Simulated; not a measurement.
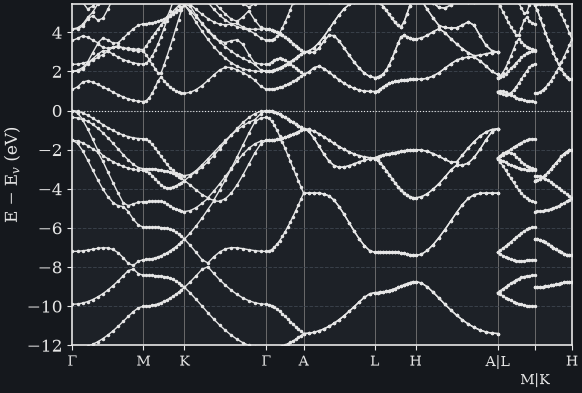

Band structure. Energies are counted from the top of the valence band.

> What lattice type does the k path imply?

A hexagonal (primitive) lattice: the path Γ–M–K–Γ–A–L–H–A|L–M|K–H runs through the special points of its Brillouin zone.

System: hexagonal-diamond (lonsdaleite-type) Si, space group P6_3/mmc (No. 194), 4 atoms in the cell.

```xyz
4
Lattice="3.8313 0.0000 0.0000 -1.9157 3.3180 0.0000 0.0000 0.0000 6.3326" Properties=species:S:1:pos:R:3 pbc="T T T"
Si    1.9157    1.1060    5.9336
Si    0.0000    2.2120    2.7673
Si    1.9157    1.1060    3.5653
Si    0.0000    2.2120    0.3990
```

revPBE, built-in PAW, no spin polarisation, no spin-orbit coupling, 8×8×4 k mesh, 420 eV cutoff, Fermi-Dirac smearing of 0.05 eV.

> Read off the fundamental gap and say whether it is direct.

A semiconductor. The gap along this path is 0.46 eV and indirect, from the valence-band top at Γ to the conduction-band bottom at M; the smallest direct gap is 1.08 eV, at Γ.

> How much do the top valence band and the lowest conduction band disperse along the path?

The top valence band spans 3.4 eV and the lowest conduction band 2.3 eV.

> How many bands meet at the valence-band top?

Two bands meet at the valence-band top at Γ: it is doubly degenerate (spin aside).

The PAW data sets were made with another functional. LDA, GGA and most meta-GGA functionals understate gaps. This isn't the form of Si at room conditions, which is diamond.

Run time: a run of the revPBE band structure behind this (4 atoms in its input) took 4.7 s (wall time) on one thread of Intel Xeon at 2.3 GHz, with a peak memory of 0.38 GiB. The command was `dft run input.yaml --threads 1 --pin off --max-ram 3584MiB --backend cpu --events-out ev --progress --plain --runs-dir out`. The host was shared with other jobs. The program was a development build.
